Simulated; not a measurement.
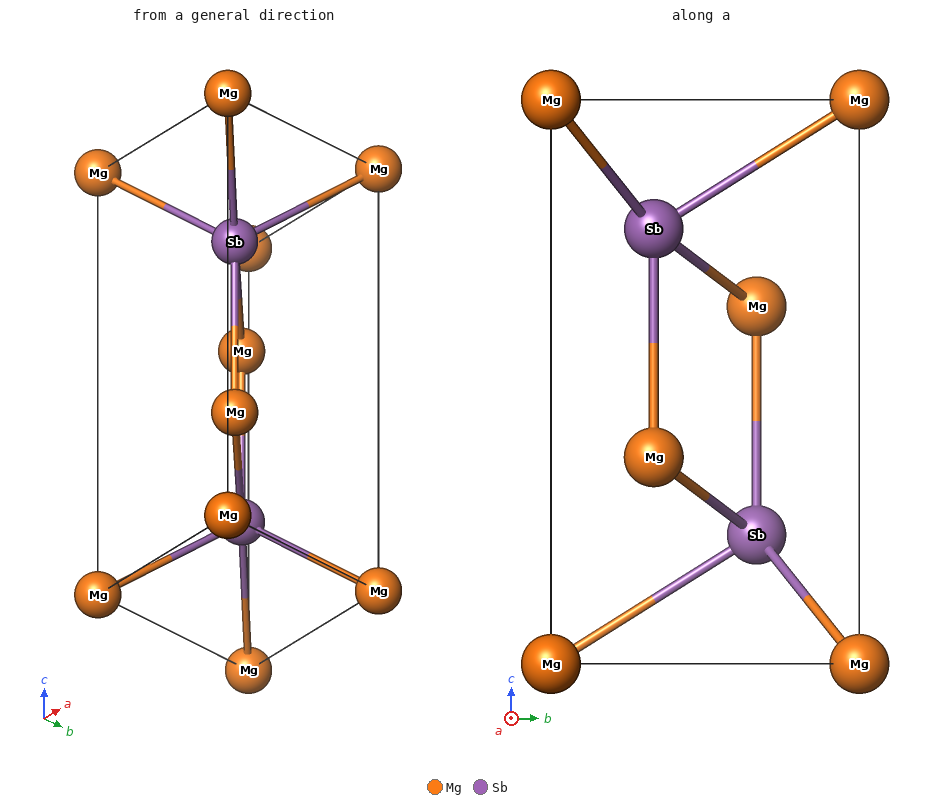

The figure gives a ball-and-stick picture of the atoms, viewed from a general direction and along the a axis. The wireframe shows the conventional unit cell.

What is the chemical formula?

Mg3Sb2. The cell holds 3 Mg, 2 Sb, counting shared atoms by their share.

Name the space group.

P-3m1 (No. 164), with Mg on 2d, Mg on 1a and Sb on 2d.

How do the bonded atoms link up through the crystal?

The bonds build a three-dimensional framework.

The cell started as a structure as deposited in the Crystallography Open Database. Earlier steps of the study may have refined or changed the cell and positions. A calculation with the program used it as input.

Run time: the LDA single point behind this (5 atoms in its input) took 2.6 s (wall time) on 2 threads (processor not recorded). The program was a development build.
